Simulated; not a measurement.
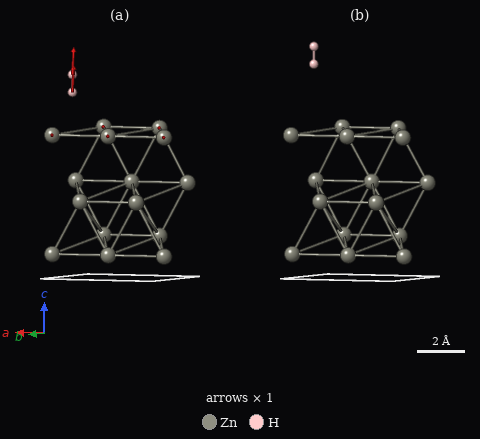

The structure of a slab of composition Zn6H (cut from the P6_3/mmc phase) before (left) and after (right) a constrained relaxation, at one scale. The red arrows give the displacements, at their true length.

The picture is a ball-and-stick view of the cell of the calculation, outlined in the plane, without the vacuum, seen from a free direction.

Case: 1 H2 a cell, upright, over a hollow Zn-Zn-Zn site. The slab is the (1 0 0) face of Zn with H2 on it. 6 atoms are held fixed.

Theory: DFT PBE+D3(BJ), scalar-relativistic, plane waves, PAW. Settings: plane-wave cutoff 420 eV; k-point mesh 4 × 4 × 1; occupations gaussian; smearing width 0.1 eV; no spin polarisation; dipole correction; atoms relaxed in a fixed cell; force threshold 0.04 eV/Å; at most 100 steps.

### Summarise the run.

The largest moves, 1.21 Å, are those of H atoms. Largest moves by element: H 1.21 Å, Zn 0.14 Å. The lattice vectors keep their values. Some distances before and after: Zn–Zn 2.749 → 2.730 Å, Zn–Zn 2.749 → 2.767 Å. Over 8 geometry steps the energy falls by 0.332 eV per cell of the calculation. The largest force component left free by the constraints goes from 0.77 to 0.0048 eV/Å.

Limits of the set-up: the periodic images lie only 4.8 Å apart, so the values are limited by the cell's size.

Timing: the PBE+D3(BJ) relaxation behind this (14 atoms in its input) took 2 min of wall time on 4 threads of Arm Neoverse V2, with a peak memory of 1.4 GiB. Command: `dft run input.yaml --threads 4 --pin off --max-ram 10240MiB --backend cpu --events-out ev --progress --plain --runs-dir out`. The host was shared, so the time is rough. The program was a development build.
